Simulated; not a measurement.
**Single-point calculation, with input and output: Al$_{16}$N$_{16}$O$_{3}$ (part 2 of 2)**

The same run, continued: Al$_{16}$N$_{16}$O$_{3}$ (slab, 35 atoms in the cell); DFT PBE+D3(BJ), scalar-relativistic, plane waves, PAW, no spin polarisation; cutoff 420 eV, 3×3×1 k-mesh, Gaussian smearing of 0.05 eV. The structure derives from an entry of the Crystallography Open Database. It belongs to a series of runs on one base structure; here: the whole at its places in the relaxed adsorbed structure.

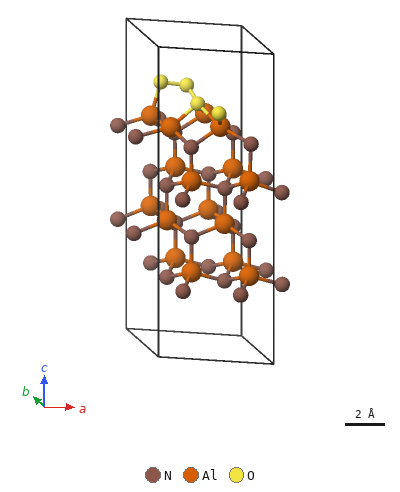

Fig. 1: The structure (ball-and-stick view of the cell of the calculation, with the vacuum cut short, seen slightly off an axis; bonded neighbours outside the cell are drawn too).

**Log, continued**
```
SCF iter   1: F=—  HF=-16481.990033 eV  |F-HF|=—  |Δ(HF+E_count)|=         —  Δρ=1.61e-2  dr2=1.02e1  ethr=1.77e-3  p=0.044 e·Å  D=8.45e-3 V/Å  ΔV_dip=-0.24 eV  dr2_dipole=3.82e0  V_vac-E_F(+/−)=6.99/7.23 eV  ⟨swp⟩=7.0  Hψ=2702  notcnv=0  defer=113
efield: sawtooth ramp at fractional position 0.9346 (placed from the atoms, in the widest stretch of the axis that holds none; the zero of the levels goes with the place), width 0.0400; the density the first Hamiltonian is built on has a dipole p = 0.044 e·Å; the dipole correction subtracts the counter field D = 8.45e-3 V/Å, which shifts the + side's vacuum level by -0.24 eV against the − side's; the planar-averaged density in the ramp window peaks in size at 1.2e-6 e/Å³
preconditioner: auto → LDOS  [metal: Δε(μ)=0.003 eV  Ē_g=12.492 eV  σ=0.050 eV  W_gap=0.04  n_scr=106 (ndim 8)  ℏωp=14.6 eV  f_vac=0.572  D(μ)=55.66/eV (n_scr^D=562)  β→1.0]
SCF iter   2: F=—  HF=-16481.828393 eV  |F-HF|=—  |Δ(HF+E_count)|=   1.62e-1  Δρ=1.09e-2  dr2=1.02e1  ethr=1.77e-3  p=0.043 e·Å  D=8.30e-3 V/Å  ΔV_dip=-0.23 eV  dr2_dipole=4.47e0  V_vac-E_F(+/−)=7.02/7.25 eV  ⟨swp⟩=2.0  Hψ=662  notcnv=0  defer=128
SCF iter   3: F=—  HF=-16481.837016 eV  |F-HF|=—  |Δ(HF+E_count)|=   8.62e-3  Δρ=7.10e-3  dr2=2.19e0  ethr=1.77e-3  p=0.036 e·Å  D=6.89e-3 V/Å  ΔV_dip=-0.20 eV  dr2_dipole=9.11e-1  V_vac-E_F(+/−)=7.12/7.32 eV  ⟨swp⟩=2.0  Hψ=443  notcnv=0  defer=128
SCF iter   4: F=—  HF=-16481.816138 eV  |F-HF|=—  |Δ(HF+E_count)|=   2.09e-2  Δρ=6.23e-3  dr2=9.82e-1  ethr=1.50e-3  p=0.024 e·Å  D=4.53e-3 V/Å  ΔV_dip=-0.13 eV  dr2_dipole=2.61e-1  V_vac-E_F(+/−)=7.20/7.33 eV  ⟨swp⟩=1.8  Hψ=503  notcnv=0  defer=128
SCF iter   5: F=—  HF=-16481.807012 eV  |F-HF|=—  |Δ(HF+E_count)|=   9.13e-3  Δρ=3.06e-3  dr2=4.04e-1  ethr=6.72e-4  p=0.023 e·Å  D=4.45e-3 V/Å  ΔV_dip=-0.13 eV  dr2_dipole=1.21e-1  V_vac-E_F(+/−)=7.25/7.37 eV  ⟨swp⟩=1.6  Hψ=416  notcnv=0  defer=128
SCF iter   6: F=—  HF=-16481.804032 eV  |F-HF|=—  |Δ(HF+E_count)|=   2.98e-3  Δρ=2.02e-3  dr2=1.23e-1  ethr=2.76e-4  p=0.028 e·Å  D=5.32e-3 V/Å  ΔV_dip=-0.15 eV  dr2_dipole=1.99e-2  V_vac-E_F(+/−)=7.25/7.40 eV  ⟨swp⟩=1.8  Hψ=542  notcnv=0  defer=128
SCF iter   7: F=—  HF=-16481.801455 eV  |F-HF|=—  |Δ(HF+E_count)|=   2.58e-3  Δρ=1.74e-3  dr2=9.96e-2  ethr=8.40e-5  p=0.028 e·Å  D=5.33e-3 V/Å  ΔV_dip=-0.15 eV  dr2_dipole=2.45e-2  V_vac-E_F(+/−)=7.25/7.40 eV  ⟨swp⟩=1.0  Hψ=412  notcnv=0  defer=128
SCF iter   8: F=—  HF=-16481.799776 eV  |F-HF|=—  |Δ(HF+E_count)|=   1.68e-3  Δρ=1.09e-3  dr2=2.37e-2  ethr=6.82e-5  p=0.028 e·Å  D=5.26e-3 V/Å  ΔV_dip=-0.15 eV  dr2_dipole=1.50e-3  V_vac-E_F(+/−)=7.26/7.41 eV  ⟨swp⟩=1.0  Hψ=412  notcnv=0  defer=128
SCF iter   9: F=—  HF=-16481.799862 eV  |F-HF|=—  |Δ(HF+E_count)|=   8.59e-5  Δρ=8.37e-4  dr2=1.11e-2  ethr=1.62e-5  p=0.028 e·Å  D=5.33e-3 V/Å  ΔV_dip=-0.15 eV  dr2_dipole=6.51e-5  V_vac-E_F(+/−)=7.25/7.40 eV  ⟨swp⟩=1.0  Hψ=412  notcnv=0  defer=128
SCF iter  10: F=—  HF=-16481.799131 eV  |F-HF|=—  |Δ(HF+E_count)|=   7.31e-4  Δρ=1.05e-3  dr2=6.30e-2  ethr=7.61e-6  p=0.028 e·Å  D=5.27e-3 V/Å  ΔV_dip=-0.15 eV  dr2_dipole=2.97e-2  V_vac-E_F(+/−)=7.23/7.37 eV  ⟨swp⟩=2.0  Hψ=425  notcnv=0  defer=128  recentre
SCF iter  11: F=—  HF=-16481.799153 eV  |F-HF|=—  |Δ(HF+E_count)|=   2.19e-5  Δρ=4.19e-4  dr2=2.26e-3  ethr=7.61e-6  p=0.025 e·Å  D=4.81e-3 V/Å  ΔV_dip=-0.14 eV  dr2_dipole=4.61e-4  V_vac-E_F(+/−)=7.23/7.36 eV  ⟨swp⟩=1.0  Hψ=412  notcnv=0  defer=128
SCF iter  12: F=—  HF=-16481.799364 eV  |F-HF|=—  |Δ(HF+E_count)|=   2.11e-4  Δρ=2.21e-4  dr2=6.64e-4  ethr=1.55e-6  p=0.024 e·Å  D=4.52e-3 V/Å  ΔV_dip=-0.13 eV  dr2_dipole=7.59e-5  V_vac-E_F(+/−)=7.23/7.36 eV  ⟨swp⟩=2.2  Hψ=540  notcnv=0  defer=128
SCF iter  13: F=—  HF=-16481.799365 eV  |F-HF|=—  |Δ(HF+E_count)|=   1.06e-6  Δρ=1.51e-4  dr2=5.31e-4  ethr=4.55e-7  p=0.023 e·Å  D=4.36e-3 V/Å  ΔV_dip=-0.12 eV  dr2_dipole=1.50e-4  V_vac-E_F(+/−)=7.24/7.36 eV  ⟨swp⟩=1.4  Hψ=524  notcnv=0  defer=128
SCF iter  14: F=—  HF=-16481.799429 eV  |F-HF|=—  |Δ(HF+E_count)|=   6.41e-5  Δρ=1.17e-4  dr2=2.63e-4  ethr=3.64e-7  p=0.023 e·Å  D=4.31e-3 V/Å  ΔV_dip=-0.12 eV  dr2_dipole=5.98e-5  V_vac-E_F(+/−)=7.24/7.36 eV  ⟨swp⟩=1.4  Hψ=446  notcnv=0  defer=128
SCF iter  15: F=—  HF=-16481.799433 eV  |F-HF|=—  |Δ(HF+E_count)|=   3.63e-6  Δρ=8.01e-5  dr2=1.10e-4  ethr=1.80e-7  p=0.023 e·Å  D=4.33e-3 V/Å  ΔV_dip=-0.12 eV  dr2_dipole=1.17e-5  V_vac-E_F(+/−)=7.24/7.36 eV  ⟨swp⟩=1.8  Hψ=515  notcnv=0  defer=128
SCF iter  16: F=—  HF=-16481.799421 eV  |F-HF|=—  |Δ(HF+E_count)|=   1.13e-5  Δρ=6.52e-5  dr2=6.75e-5  ethr=7.54e-8  p=0.023 e·Å  D=4.35e-3 V/Å  ΔV_dip=-0.12 eV  dr2_dipole=9.31e-6  V_vac-E_F(+/−)=7.24/7.36 eV  ⟨swp⟩=1.4  Hψ=461  notcnv=0  defer=128
SCF iter  17: F=—  HF=-16481.798384 eV  |F-HF|=—  |Δ(HF+E_count)|=   1.04e-3  Δρ=5.58e-5  dr2=5.60e-5  ethr=4.62e-8  p=0.023 e·Å  D=4.35e-3 V/Å  ΔV_dip=-0.12 eV  dr2_dipole=1.19e-5  V_vac-E_F(+/−)=7.24/7.37 eV  ⟨swp⟩=2.4  Hψ=816  notcnv=0  defer=128
SCF iter  18: F=—  HF=-16481.798398 eV  |F-HF|=—  |Δ(HF+E_count)|=   1.34e-5  Δρ=4.44e-5  dr2=4.28e-5  ethr=3.84e-8  p=0.023 e·Å  D=4.37e-3 V/Å  ΔV_dip=-0.12 eV  dr2_dipole=1.30e-5  V_vac-E_F(+/−)=7.24/7.37 eV  ⟨swp⟩=1.2  Hψ=414  notcnv=0  defer=128
SCF iter  19: F=—  HF=-16481.798403 eV  |F-HF|=—  |Δ(HF+E_count)|=   5.45e-6  Δρ=2.62e-5  dr2=1.20e-5  ethr=2.93e-8  p=0.023 e·Å  D=4.38e-3 V/Å  ΔV_dip=-0.12 eV  dr2_dipole=3.18e-6  V_vac-E_F(+/−)=7.24/7.37 eV  ⟨swp⟩=1.0  Hψ=412  notcnv=0  defer=128
SCF iter  20: F=—  HF=-16481.798407 eV  |F-HF|=—  |Δ(HF+E_count)|=   4.01e-6  Δρ=1.76e-5  dr2=3.71e-6  ethr=8.24e-9  p=0.023 e·Å  D=4.38e-3 V/Å  ΔV_dip=-0.12 eV  dr2_dipole=4.62e-7  V_vac-E_F(+/−)=7.24/7.37 eV  ⟨swp⟩=1.6  Hψ=477  notcnv=0  defer=128
SCF iter  21: F=—  HF=-16481.798409 eV  |F-HF|=—  |Δ(HF+E_count)|=   1.52e-6  Δρ=1.04e-5  dr2=1.19e-6  ethr=2.54e-9  p=0.023 e·Å  D=4.37e-3 V/Å  ΔV_dip=-0.12 eV  dr2_dipole=7.05e-10  V_vac-E_F(+/−)=7.24/7.37 eV  ⟨swp⟩=2.0  Hψ=660  notcnv=0  defer=128
SCF iter  22: F=—  HF=-16481.798410 eV  |F-HF|=—  |Δ(HF+E_count)|=   1.01e-6  Δρ=6.88e-6  dr2=7.48e-7  ethr=8.13e-10  p=0.023 e·Å  D=4.38e-3 V/Å  ΔV_dip=-0.12 eV  dr2_dipole=3.20e-8  V_vac-E_F(+/−)=7.24/7.37 eV  ⟨swp⟩=1.4  Hψ=477  notcnv=0  defer=128
SCF iter  23: F=—  HF=-16481.798410 eV  |F-HF|=—  |Δ(HF+E_count)|=   7.45e-7  Δρ=4.10e-6  dr2=3.16e-7  ethr=5.12e-10  p=0.023 e·Å  D=4.38e-3 V/Å  ΔV_dip=-0.12 eV  dr2_dipole=4.02e-8  V_vac-E_F(+/−)=7.24/7.37 eV  ⟨swp⟩=2.0  Hψ=569  notcnv=0  defer=128
SCF iter  24: F=—  HF=-16481.798411 eV  |F-HF|=—  |Δ(HF+E_count)|=   2.14e-7  Δρ=2.99e-6  dr2=2.04e-7  ethr=2.16e-10  p=0.023 e·Å  D=4.39e-3 V/Å  ΔV_dip=-0.12 eV  dr2_dipole=5.75e-8  V_vac-E_F(+/−)=7.24/7.37 eV  ⟨swp⟩=1.6  Hψ=544  notcnv=0  defer=128
SCF iter  25: F=—  HF=-16481.798411 eV  |F-HF|=—  |Δ(HF+E_count)|=   6.56e-8  Δρ=2.44e-6  dr2=1.34e-7  ethr=1.40e-10  p=0.023 e·Å  D=4.39e-3 V/Å  ΔV_dip=-0.12 eV  dr2_dipole=3.73e-8  V_vac-E_F(+/−)=7.24/7.37 eV  ⟨swp⟩=1.2  Hψ=426  notcnv=0  defer=128
SCF iter  26: F=-16481.798411 eV  HF=-16481.798411 eV  |F-HF|=1.85e-7  |Δ(HF+E_count)|=   2.45e-7  Δρ=2.39e-6  dr2=6.20e-8  ethr=6.85e-11  p=0.023 e·Å  D=4.39e-3 V/Å  ΔV_dip=-0.12 eV  dr2_dipole=1.92e-9  V_vac-E_F(+/−)=7.24/7.37 eV  ⟨swp⟩=30.2  Hψ=4043  notcnv=0
SCF 1 converged in 26 iterations: F = -16481.798411 eV  dr2 = 6.20e-8
  greatest PAW one-centre occupation: 0.873 electrons in one spin orbital (limit 2), on the O atom at site 32 (counted from 0), in its partial waves of l = 0
SCF converged after 26 iterations
Free energy (F): -16481.798411 eV
Harris-Foulkes:  -16481.798411 eV  (|F-HF|=1.85e-7)
Internal energy: -16481.723230 eV  (E = F + TS)
E sigma→0 (E₀):  -16481.760821 eV
Entropy (-TS):   -0.075181 eV (-2.148 meV/atom)
Fermi energy:    -1.849874 eV
Dipole field:    D = 0.004412 V/Å  (p = 0.023115 e·Å, saw-weighted, corrected)
Work function:   Φ+ = 7.2411 eV   Φ− = 7.3660 eV
Levels:          The Fermi level and band energies are counted from a zero that moves with the ramp; work functions are not
--- Per-component energies (eV) ---
  E_band       = -1069.055762
  E_kinetic    = 3044.598446
  E_local      = -104429.866954  (includes V_loc(G=0)·N_el)
  E_nonlocal   = 1033.060775
  E_hartree    = 50873.727208
  E_xc         = -1836.885823
  E_vxc        = -1991.024798  (∫ρ·V_xc dr)
  E_paw        = -9991.444189  (= ΣΔE_a)
  E_vpaw       = -473.444678  (= ΣTr[D̂ρ^β])
  E_aug_tail   = 0.008670  (compensation charges beyond the density's cutoff)
  E_efield     = 0.000051  (sawtooth field / dipole correction)
  E_vefield    = 0.141573  (∫n·V_field dr)
  E_ewald      = 44832.183261
  E_disp       = -7.104677  (pairwise vdW)
  E_smearing   = -0.075181  (= −TS)
  E_closure    = 0.000000  (closes the sum)
  Σ components = -16481.798411   (vs F -16481.798411, Δ=0.00e0)
--- Forces (eV/Å), atoms counted from 1 ---
  atom   1  N      0.01921981     0.01105215     1.65775496
  atom   2  N      0.00315215     0.00185664     1.65679581
  atom   3  N     -0.01084403     0.00238983     1.67000310
  atom   4  N     -0.00331190    -0.01057618     1.67000010
  atom   5  Al    -0.00077937    -0.00063744    -1.77719357
  atom   6  Al    -0.00089959    -0.00030636    -1.77724840
  atom   7  Al     0.00076048     0.00037221    -1.82116927
  atom   8  Al     0.00057738     0.00037324    -1.83177606
  atom   9  N      0.06150888     0.05877842     0.23263116
  atom  10  N      0.08149797     0.02381157     0.23258207
  atom  11  N     -0.04656994    -0.02679405    -0.02094820
  atom  12  N     -0.10343640    -0.05992939     0.09162002
  atom  13  Al    -0.21157431    -0.12221258    -0.07947500
  atom  14  Al    -0.14614395    -0.08433603    -0.26761861
  atom  15  Al     0.24286814    -0.00242722     0.18661984
  atom  16  Al     0.11946027     0.21123243     0.18644581
  atom  17  N     -0.00123460    -0.00071290     0.00212193
  atom  18  N     -0.00058412    -0.00038645    -0.00133256
  atom  19  N     -0.00248305    -0.00103129     0.00219688
  atom  20  N     -0.00197990    -0.00174182     0.00216118
  atom  21  Al    -0.00351709    -0.00454589    -0.00700474
  atom  22  Al    -0.00523135    -0.00062509    -0.00751257
  atom  23  Al     0.00735951     0.00437250    -0.01220905
  atom  24  Al     0.00535823     0.00330624    -0.00113423
  atom  25  N      0.00053060    -0.01079257     0.00176431
  atom  26  N     -0.00899458     0.00515419     0.00355829
  atom  27  N      0.00844772     0.00675013     0.01248405
  atom  28  N     -0.00159324    -0.00326586     0.00596651
  atom  29  Al     0.01953898     0.01296350    -0.01118663
  atom  30  Al    -0.00005335    -0.00035517    -0.01082171
  atom  31  Al    -0.01731601     0.01495091     0.00019102
  atom  32  Al     0.00224863    -0.02461735     0.00121077
  atom  33  O     -0.02261767    -0.01195286     0.01547081
  atom  34  O      0.00670096     0.00331492    -0.00073329
  atom  35  O      0.00998288     0.00659325    -0.00423476
  max |Σ_I F_I| component: 4.81e-5 eV/Å
--- Band table (eV; the first three rows and the last of 5) ---
  k-point 0: bands = ["-23.2953", "-18.5734", "-17.0410", "-16.4620", "-16.2603", "-15.3877", "-15.2538", "-15.2460", "-15.2238", "-14.9173", "-14.9159", "-14.8567", "-14.8132", "-14.5905", "-14.5266", "-14.1648", "-13.9444", "-13.9372", "-13.9280", "-8.2741", "-7.7505", "-7.6418", "-7.6357", "-7.5077", "-7.4902", "-7.3425", "-7.2553", "-7.0323", "-6.8670", "-6.7700", "-6.3365", "-6.2813", "-6.0742", "-6.0552", "-5.9944", "-5.3799", "-5.2462", "-4.9590", "-4.6410", "-4.3174", "-4.3120", "-4.0274", "-4.0070", "-4.0051", "-3.7876", "-3.5702", "-3.5638", "-3.5560", "-3.4692", "-3.4280", "-3.4193", "-3.3712", "-3.2152", "-3.0648", "-2.9094", "-2.9083", "-2.7312", "-2.6832", "-2.6708", "-2.5189", "-2.5052", "-2.5035", "-2.5010", "-2.4565", "-2.4342", "-2.1510", "-2.1483", "-2.1360", "-2.0186", "-1.9599", "-1.9594", "-1.9530", "-1.8307", "-1.8219", "-1.8185", "1.9079", "3.0315", "3.1256", "3.1345", "3.2886", "3.5000", "3.5897", "3.6399", "3.7714", "4.0896", "4.0978", "4.1101", "4.2605", "4.2791", "4.8844", "4.9382", "5.2427", "5.3446", "5.3947", "5.5573", "5.7738", "5.9770", "6.1405", "6.6972", "6.7690", "7.1166", "7.2584", "7.2932", "7.5279", "7.5804", "7.6679", "7.7005", "7.7650"]
  k-point 1: bands = ["-23.2935", "-18.5684", "-16.7124", "-16.4727", "-15.9880", "-15.8679", "-15.3331", "-15.2981", "-15.2740", "-15.1602", "-14.8953", "-14.8378", "-14.7025", "-14.6627", "-14.5113", "-14.2321", "-14.2009", "-13.9366", "-13.9328", "-8.1505", "-7.2938", "-7.1721", "-7.1466", "-7.0784", "-6.9441", "-6.9080", "-6.7725", "-6.6535", "-6.5199", "-6.4457", "-6.0933", "-5.9281", "-5.8531", "-5.7627", "-5.6405", "-5.4160", "-5.2968", "-5.1597", "-4.8880", "-4.8075", "-4.7283", "-4.6475", "-4.5854", "-4.4082", "-4.2193", "-4.1148", "-3.9734", "-3.7909", "-3.7684", "-3.7096", "-3.5924", "-3.4503", "-3.3524", "-3.2799", "-3.2494", "-3.2319", "-3.1773", "-3.1078", "-3.0622", "-3.0025", "-2.9209", "-2.8383", "-2.7290", "-2.6845", "-2.5567", "-2.3505", "-2.2538", "-2.1713", "-2.0560", "-2.0059", "-1.9571", "-1.9421", "-1.8706", "-1.8356", "-1.8313", "2.4887", "3.2295", "3.6505", "3.8137", "3.9845", "4.0925", "4.1675", "4.2664", "4.5227", "4.6437", "4.7893", "4.8487", "5.1075", "5.1618", "5.4268", "5.5355", "5.6226", "5.7400", "5.9555", "6.1897", "6.3131", "6.4260", "6.6185", "6.7624", "6.9566", "7.0301", "7.0756", "7.1851", "7.2078", "7.2946", "7.4128", "7.5688", "7.5936"]
  k-point 2: bands = ["-23.2942", "-18.5615", "-16.7156", "-16.4871", "-15.9940", "-15.8522", "-15.3202", "-15.3067", "-15.2796", "-15.1105", "-14.9458", "-14.8259", "-14.7029", "-14.6295", "-14.5583", "-14.2252", "-14.2002", "-13.9429", "-13.9266", "-8.1082", "-7.5185", "-7.1995", "-7.1266", "-7.0746", "-7.0696", "-6.8371", "-6.7796", "-6.7048", "-6.5523", "-6.3129", "-6.0417", "-5.9552", "-5.8053", "-5.6996", "-5.6980", "-5.3387", "-5.1514", "-5.0177", "-4.8878", "-4.7956", "-4.7462", "-4.6539", "-4.5564", "-4.4521", "-4.1587", "-4.1403", "-4.0883", "-3.8452", "-3.7833", "-3.6636", "-3.6344", "-3.5208", "-3.3234", "-3.2926", "-3.2715", "-3.2120", "-3.1617", "-3.1275", "-3.1047", "-2.9896", "-2.9617", "-2.8962", "-2.7448", "-2.6370", "-2.5169", "-2.3456", "-2.2343", "-2.1775", "-2.0074", "-1.9779", "-1.9436", "-1.8944", "-1.8592", "-1.8298", "-1.7854", "2.2144", "3.4961", "3.5095", "3.8001", "3.9379", "4.0995", "4.1481", "4.2296", "4.5015", "4.6763", "4.8257", "4.8464", "4.9172", "5.1463", "5.2890", "5.5180", "5.6152", "5.8772", "6.1182", "6.1231", "6.2809", "6.4200", "6.4777", "6.8305", "6.8638", "6.9371", "7.0229", "7.1205", "7.2411", "7.3446", "7.3761", "7.4596", "7.6460"]
  k-point 4: bands = ["-23.2935", "-18.5684", "-16.7124", "-16.4727", "-15.9880", "-15.8679", "-15.3330", "-15.2981", "-15.2740", "-15.1603", "-14.8953", "-14.8377", "-14.7024", "-14.6626", "-14.5114", "-14.2320", "-14.2009", "-13.9366", "-13.9328", "-8.1505", "-7.2939", "-7.1721", "-7.1466", "-7.0784", "-6.9442", "-6.9080", "-6.7724", "-6.6534", "-6.5200", "-6.4458", "-6.0934", "-5.9280", "-5.8532", "-5.7628", "-5.6404", "-5.4160", "-5.2968", "-5.1596", "-4.8880", "-4.8074", "-4.7282", "-4.6475", "-4.5855", "-4.4082", "-4.2193", "-4.1148", "-3.9734", "-3.7908", "-3.7682", "-3.7094", "-3.5923", "-3.4503", "-3.3523", "-3.2799", "-3.2494", "-3.2320", "-3.1773", "-3.1077", "-3.0623", "-3.0026", "-2.9210", "-2.8384", "-2.7292", "-2.6843", "-2.5568", "-2.3505", "-2.2541", "-2.1713", "-2.0561", "-2.0059", "-1.9572", "-1.9422", "-1.8705", "-1.8356", "-1.8313", "2.4893", "3.2289", "3.6508", "3.8134", "3.9842", "4.0924", "4.1674", "4.2662", "4.5227", "4.6436", "4.7894", "4.8488", "5.1075", "5.1619", "5.4266", "5.5351", "5.6233", "5.7409", "5.9555", "6.1898", "6.3132", "6.4262", "6.6187", "6.7620", "6.9566", "7.0302", "7.0757", "7.1848", "7.2078", "7.2948", "7.4128", "7.5687", "7.5937"]
```

**Summary**

- outcome: converged
- electrons treated: 146
- free energy: −16481.7984 eV
- work function, top face: 7.24 eV
- work function, bottom face: 7.37 eV
- Fermi energy: −1.850 eV
- gap on the k-point mesh: none (metallic)
- work function (upper face): 7.24 eV
- largest force (length of the vector): 1.832 eV/Å
- hardware: 4 threads of Intel Xeon (Granite Rapids), 16 GiB of memory available, shared host
- wall time: 14 s (CPU time 51 s)
- peak memory: 2.1 GiB
